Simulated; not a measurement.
# Run report: Si$_{6}$O$_{11}$, single-point calculation (part 1 of 2)

System: Si$_{6}$O$_{11}$ (slab, 17 atoms in the cell).
Method: DFT PBE, scalar-relativistic, plane waves, PAW, no spin polarisation.

The structure derives from an entry of the Crystallography Open Database. It belongs to a series of runs on one base structure; here: (1 0 1) slab cut from the bulk. Figures and captions count atoms from 1; the log counts them from 0 in places.

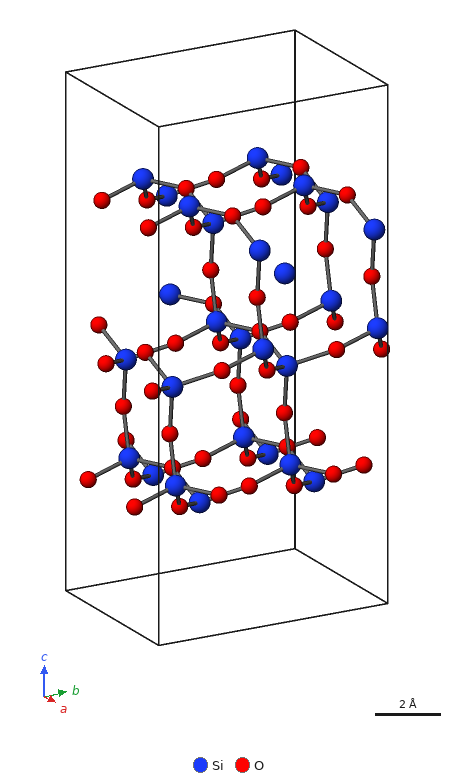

Fig. 1: The input geometry (ball-and-stick view of the 2 × 2 repeat of the cell, with the vacuum cut short, seen slightly off an axis). An atom can appear more than once, as a periodic image. Near neighbours in the periodic cell (some may lie outside the picture): Si has 3 O at 1.63 Å; O has 2 Si at 1.63 Å; Si has 4 O at 1.63 Å.

Input:
```yaml
crystal:
  lattice:
    - [5.026738673, 0.0, 0.0]
    - [-2.5133693365, 4.4641491366, 0.0]
    - [0.0, 0.0, 24.3472692674]
  atoms:
    - { symbol: Si, position: [0.3169824624, 0.6339649248, 0.308042759] }
    - { symbol: O, position: [0.4524393083, 0.4048786167, 0.3136715802] }
    - { symbol: O, position: [0.5736165494, 0.9632105404, 0.3293713414] }
    - { symbol: O, position: [0.010771232, 0.5215424641, 0.3450711025] }
    - { symbol: Si, position: [0.646228078, 0.292456156, 0.3506999237] }
    - { symbol: O, position: [0.5480852222, 0.2801930028, 0.4146856707] }
    - { symbol: Si, position: [0.6339649248, 0.2679298496, 0.4786714177] }
    - { symbol: O, position: [0.7694217707, 0.0388435415, 0.4843002389] }
    - { symbol: O, position: [0.8905990118, 0.5971754652, 0.5] }
    - { symbol: O, position: [0.3277536944, 0.1555073889, 0.5156997611] }
    - { symbol: Si, position: [0.9632105404, 0.9264210808, 0.5213285823] }
    - { symbol: O, position: [0.8650676846, 0.9141579276, 0.5853143293] }
    - { symbol: Si, position: [0.9509473872, 0.9018947744, 0.6493000763] }
    - { symbol: O, position: [0.0864042331, 0.6728084663, 0.6549288975] }
    - { symbol: O, position: [0.2075814742, 0.23114039, 0.6706286586] }
    - { symbol: O, position: [0.6447361568, 0.7894723137, 0.6863284198] }
    - { symbol: Si, position: [0.2801930028, 0.5603860056, 0.691957241] }
basis:
  ecutwfc: 420
kpoints:
  mp_grid: { grid: [6, 6, 1] }
hamiltonian:
  xc: pbe
scf:
  occupations: { method: gaussian, width: 0.05 }
output:
  forces: true
  stress: true
  eigenvalues: true
  write_density: true
  write_potential: true
  elf: true
  volumetric_format: npy
efield:
  axis: 3
  dipole_correction: true
  ramp_width: 0.04
```

Hardware: 2 threads of Arm Neoverse V1, 24 GiB of memory available, shared host.

Run as:
```bash
dft run input.yaml --threads 2 --pin off --max-ram 5120MiB --backend cpu --events-out ev --progress --plain --runs-dir out
```

Log:
```
Engine: dft, aarch64-unknown-linux-gnu
Pseudopotentials: kind: paw
Pseudopotential: Si, paw, valence charge 4, recommended cutoff 420 eV (normal), Si.paw
Pseudopotential: O, paw, valence charge 6, recommended cutoff 420 eV (normal), O.paw
Functional definition: PBE
  parameter kappa = 0.804
  parameter beta = 0.06672455060314922
  exchange = pbe_x(kappa = kappa, mu = beta*pi^2/3)
  correlation = pbe_c(beta = beta)
Crystal: 17 atoms, lattice volume = 546.355 Å³
Basis set: ecut = 420 eV, 10751 PW (Γ), exchange–correlation on 72×72×360 points (8 copies of the dense FFT grid, shifted against one another)
Bands: 62, of which v1, the nominal top of the filled ones, is band 45 counted from 1 (44 counted from 0)
Symmetry: 1 space group operations
k-points: 20 of 36 (time reversal used)
Non-local potential: Si, projectors of the file, l = 0: 2, l = 1: 2, l = 2: 2
Non-local potential: O, projectors of the file, l = 0: 2, l = 1: 2, l = 2: 1
PAW form: soft (Blöchl's): semilocal exchange-correlation on the pseudo side does not see the compensation charge
PAW one-centre angular grid: Si, 110 points (default); XC on 64 Gauss nodes
PAW one-centre angular grid: O, 110 points (default); XC on 64 Gauss nodes
Initial density: superposition of atomic densities (neutral atoms: chi_scale 0, normalization atom), corrected by the library's trained network
Initial wavefunctions: pseudopotential atomic-orbital guess
Functional: x = pbe(κ = 0.804, μ = 0.2195149727645171), c = pbe(β = 0.06672455060314922)
SCF iter   1: F=—  HF=-10070.702555 eV  |F-HF|=—  |Δ(HF+E_count)|=         —  Δρ=2.11e-3  dr2=2.50e-2  ethr=1.77e-3  p=-0.000 e·Å  D=-3.28e-14 V/Å  ΔV_dip=0.00 eV  dr2_dipole=7.77e-7  V_vac-E_F(+/−)=4.83/4.83 eV  ⟨swp⟩=6.5  Hψ=6274  notcnv=0  defer=167
efield: sawtooth ramp at fractional position 0.9800 (placed from the atoms, in the widest stretch of the axis that holds none; the zero of the levels goes with the place), width 0.0400; the density the first Hamiltonian is built on has a dipole p = -0.000 e·Å; the dipole correction subtracts the counter field D = -3.28e-14 V/Å, which shifts the + side's vacuum level by +0.00 eV against the − side's; the planar-averaged density in the ramp window peaks in size at 1.4e-5 e/Å³
preconditioner: auto → LDOS  [metal: Δε(μ)=0.008 eV  Ē_g=15.312 eV  σ=0.050 eV  W_gap=0.09  n_scr=80 (ndim 8)  ℏωp=15.1 eV  f_vac=0.549  D(μ)=15.83/eV (n_scr^D=94)  β→1.0]
SCF iter   2: F=—  HF=-10070.708367 eV  |F-HF|=—  |Δ(HF+E_count)|=   5.81e-3  Δρ=1.62e-3  dr2=1.43e-2  ethr=2.78e-5  p=-0.000 e·Å  D=-3.73e-6 V/Å  ΔV_dip=0.00 eV  dr2_dipole=3.29e-6  V_vac-E_F(+/−)=4.82/4.82 eV  ⟨swp⟩=2.8  Hψ=2370  notcnv=0  defer=227
SCF iter   3: F=—  HF=-10070.707978 eV  |F-HF|=—  |Δ(HF+E_count)|=   3.88e-4  Δρ=1.22e-3  dr2=9.60e-3  ethr=1.59e-5  p=-0.000 e·Å  D=-5.09e-7 V/Å  ΔV_dip=0.00 eV  dr2_dipole=2.53e-7  V_vac-E_F(+/−)=4.82/4.82 eV  ⟨swp⟩=2.0  Hψ=1838  notcnv=0  defer=227
SCF iter   4: F=—  HF=-10070.707401 eV  |F-HF|=—  |Δ(HF+E_count)|=   5.78e-4  Δρ=8.60e-4  dr2=6.46e-3  ethr=1.07e-5  p=0.000 e·Å  D=1.17e-6 V/Å  ΔV_dip=-0.00 eV  dr2_dipole=3.73e-9  V_vac-E_F(+/−)=4.83/4.83 eV  ⟨swp⟩=2.2  Hψ=1524  notcnv=0  defer=227
SCF iter   5: F=—  HF=-10070.707301 eV  |F-HF|=—  |Δ(HF+E_count)|=   9.98e-5  Δρ=7.30e-4  dr2=4.97e-3  ethr=7.18e-6  p=0.000 e·Å  D=2.51e-6 V/Å  ΔV_dip=-0.00 eV  dr2_dipole=6.27e-11  V_vac-E_F(+/−)=4.83/4.83 eV  ⟨swp⟩=1.1  Hψ=1014  notcnv=0  defer=227
SCF iter   6: F=—  HF=-10070.707039 eV  |F-HF|=—  |Δ(HF+E_count)|=   2.61e-4  Δρ=4.43e-4  dr2=2.42e-3  ethr=5.52e-6  p=0.000 e·Å  D=4.34e-6 V/Å  ΔV_dip=-0.00 eV  dr2_dipole=1.05e-7  V_vac-E_F(+/−)=4.83/4.83 eV  ⟨swp⟩=2.5  Hψ=1733  notcnv=0  defer=227
SCF iter   7: F=—  HF=-10070.706689 eV  |F-HF|=—  |Δ(HF+E_count)|=   3.50e-4  Δρ=2.82e-4  dr2=7.41e-4  ethr=2.69e-6  p=0.000 e·Å  D=5.46e-6 V/Å  ΔV_dip=-0.00 eV  dr2_dipole=5.82e-7  V_vac-E_F(+/−)=4.82/4.82 eV  ⟨swp⟩=2.2  Hψ=1708  notcnv=0  defer=227
SCF iter   8: F=—  HF=-10070.706505 eV  |F-HF|=—  |Δ(HF+E_count)|=   1.84e-4  Δρ=2.09e-4  dr2=2.81e-4  ethr=8.23e-7  p=0.000 e·Å  D=4.25e-6 V/Å  ΔV_dip=-0.00 eV  dr2_dipole=2.38e-9  V_vac-E_F(+/−)=4.82/4.82 eV  ⟨swp⟩=2.0  Hψ=1800  notcnv=0  defer=227
SCF iter   9: F=—  HF=-10070.706460 eV  |F-HF|=—  |Δ(HF+E_count)|=   4.46e-5  Δρ=9.93e-5  dr2=6.29e-5  ethr=3.12e-7  p=0.000 e·Å  D=3.60e-6 V/Å  ΔV_dip=-0.00 eV  dr2_dipole=7.23e-9  V_vac-E_F(+/−)=4.81/4.81 eV  ⟨swp⟩=2.0  Hψ=1691  notcnv=0  defer=227
SCF iter  10: F=—  HF=-10070.706301 eV  |F-HF|=—  |Δ(HF+E_count)|=   1.60e-4  Δρ=6.74e-5  dr2=1.95e-5  ethr=6.99e-8  p=0.000 e·Å  D=3.41e-6 V/Å  ΔV_dip=-0.00 eV  dr2_dipole=1.34e-8  V_vac-E_F(+/−)=4.81/4.81 eV  ⟨swp⟩=2.8  Hψ=1934  notcnv=0  defer=227
SCF iter  11: F=—  HF=-10070.706311 eV  |F-HF|=—  |Δ(HF+E_count)|=   1.08e-5  Δρ=3.58e-5  dr2=5.77e-6  ethr=2.17e-8  p=0.000 e·Å  D=2.38e-6 V/Å  ΔV_dip=-0.00 eV  dr2_dipole=4.24e-8  V_vac-E_F(+/−)=4.81/4.81 eV  ⟨swp⟩=2.0  Hψ=1657  notcnv=0  defer=227
SCF iter  12: F=—  HF=-10070.706313 eV  |F-HF|=—  |Δ(HF+E_count)|=   2.06e-6  Δρ=2.20e-5  dr2=1.98e-6  ethr=6.41e-9  p=0.000 e·Å  D=1.53e-6 V/Å  ΔV_dip=-0.00 eV  dr2_dipole=1.06e-8  V_vac-E_F(+/−)=4.81/4.81 eV  ⟨swp⟩=2.4  Hψ=1591  notcnv=0  defer=227
SCF iter  13: F=—  HF=-10070.706316 eV  |F-HF|=—  |Δ(HF+E_count)|=   2.41e-6  Δρ=1.57e-5  dr2=1.06e-6  ethr=2.20e-9  p=0.000 e·Å  D=1.51e-6 V/Å  ΔV_dip=-0.00 eV  dr2_dipole=1.25e-8  V_vac-E_F(+/−)=4.81/4.81 eV  ⟨swp⟩=2.0  Hψ=1653  notcnv=0  defer=227
SCF iter  14: F=—  HF=-10070.706317 eV  |F-HF|=—  |Δ(HF+E_count)|=   8.24e-7  Δρ=1.09e-5  dr2=4.99e-7  ethr=1.17e-9  p=0.000 e·Å  D=1.23e-6 V/Å  ΔV_dip=-0.00 eV  dr2_dipole=1.07e-8  V_vac-E_F(+/−)=4.81/4.81 eV  ⟨swp⟩=2.0  Hψ=1893  notcnv=0  defer=227
SCF iter  15: F=-10070.706317 eV  HF=-10070.706317 eV  |F-HF|=1.48e-7  |Δ(HF+E_count)|=   4.21e-7  Δρ=3.02e-6  dr2=5.60e-8  ethr=1.11e-10  p=0.000 e·Å  D=9.94e-7 V/Å  ΔV_dip=-0.00 eV  dr2_dipole=5.69e-9  V_vac-E_F(+/−)=4.81/4.81 eV  ⟨swp⟩=21.9  Hψ=12946  notcnv=0
SCF 1 converged in 15 iterations: F = -10070.706317 eV  dr2 = 5.60e-8
  greatest PAW one-centre occupation: 0.865 electrons in one spin orbital (limit 2), on the O atom at site 3 (counted from 0), in its partial waves of l = 0
```

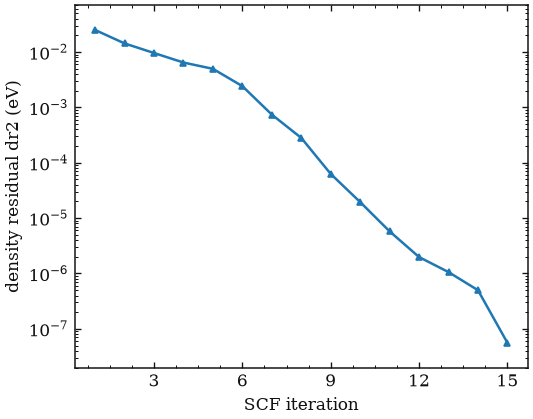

Fig. 2: Convergence of the self-consistent field: density residual dr2 against the SCF iteration. The residual falls at every step.

```
WARN: The output density's exchange-correlation potential varies sharply where the density is thin. Do not read a vacuum level from v_tot or v_xc, or from such a field of the output density. On a cell that repeats whose density bears no net charge and no dipole along the vacuum's axis use v_es (v_loc + v_h of the components); under efield.dipole_correction with no amplitude use v_es + v_field, which holds any external_charges[].barrier, or the levels of the report's work_function block, which leave it out; under a non-zero efield.amplitude the vacuum is tilted and has no level; on a cell that repeats and bears such a dipole with no correction it is tilted too, and efield.dipole_correction with no amplitude gives each side of its ramp a level where efield: is served; in a cell that repeats whose density bears a net charge (total_charge, or a fill off its count) it is curved and has none; of a slab under crystal.periodic whose density bears no net charge use v_es, which has a level on each side, short of where the two are joined; of another it falls or rises all the way out and has none; of a slab beside external_charges read slab_vacuum_level instead, which it has where they leave it neutral. The grid or the basis barely resolves most such structure, and the values can differ between equally converged runs; as a rule a tighter scf.convergence.dr2_threshold does not remove it. Where the density itself ripples (under the LDA too) a higher basis.ecutwfc lessens it. The files hold the spikes' plane waves up to the density's cutoff. Files: v_tot_of_output_density and the like, and their columns of v_z.tsv (output.write_potential); v_xc_of_output_density and the like, and their columns of v_comp_z.tsv (output.write_potential_components). Measured: with its Gaussian average of σ = 0.25 Å subtracted twice, the exchange-correlation potential is over 0.1 eV at 515 of the grid points where the equally averaged density (valence and model cores) is under 1e-3 e/Å³, and 0.253 eV at the most among them, at an averaged density of 9.2e-4 e/Å³. The input density's (outcome.potential() and, of a run that writes arrays, v_tot and v_xc) is over 0.1 eV, so measured, at 1343 points of its own thin density, 0.256 eV at the most. See output.write_potential in the manual, Limitations
SCF converged after 15 iterations
Free energy (F): -10070.706317 eV
Harris-Foulkes:  -10070.706317 eV  (|F-HF|=1.48e-7)
Internal energy: -10070.686390 eV  (E = F + TS)
E sigma→0 (E₀):  -10070.696354 eV
Entropy (-TS):   -0.019927 eV (-1.172 meV/atom)
Fermi energy:    -0.497780 eV
Dipole field:    D = -0.000060 V/Å  (p = -0.000182 e·Å, saw-weighted, corrected)
Work function:   Φ+ = 4.8142 eV   Φ− = 4.8127 eV
Levels:          The Fermi level and band energies are counted from a zero that moves with the ramp; work functions are not
```

The PBE single point behind this (17 atoms in its input) took 66 s (wall time) on 2 threads of Arm Neoverse V1. The machine was shared, so the time is rough. The program was a development build.
